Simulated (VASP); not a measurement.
System: wurtzite GaN, space group P6_3mc (No. 186), 4 atoms in the cell.

```xyz
4
Lattice="3.1802 0.0000 0.0000 -1.5901 2.7542 0.0000 0.0000 0.0000 5.1832" Properties=species:S:1:pos:R:3 pbc="T T T"
Ga    0.0000    1.8361    5.1793
Ga    1.5901    0.9181    2.5877
N     0.0000    1.8361    1.9476
N     1.5901    0.9181    4.5393
```

Computed with VASP 6.6.1: TB-mBJ, VASP PAW PBE potentials, release 64 (Ga_d, N), no spin polarisation, no spin-orbit coupling, 12×12×5 k mesh, 520 eV cutoff, Gaussian smearing of 0.03 eV.

What does the calculation give for the electronic structure?

There is a gap; over the k points computed it is 3.13 eV (direct to within 0.02 eV). Within the window shown, the tallest peak of the filled states lies 1.3 eV under the valence-band top, at about 3.6 states per eV and cell.

The PAW data sets were made with another functional. This is a model potential built to give gaps, with no total energy. The cell was derived from a database entry in an earlier step, so it needn't be the measured one.

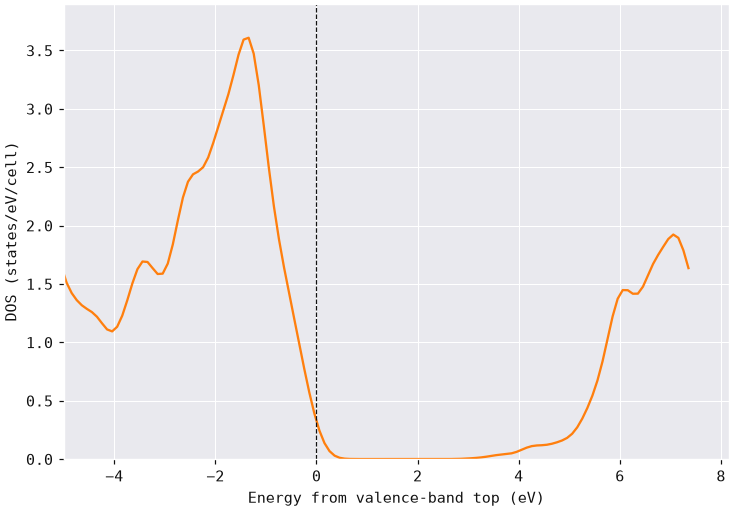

Density of states. Energies are counted from the top of the valence band. The DOS curve is built from the levels of the k mesh with Gaussians 0.55 eV wide, which also blur the band edges; ripples of that width can come from the mesh.

Run time: the TB-mBJ band structure behind this (4 atoms in its input) took 2.3 min on 2 MPI ranks of Intel Xeon Platinum 8488C (Sapphire Rapids). The command was `mpirun -np 2 vasp_std > vasp.out`. The host was shared, so the time is rough.
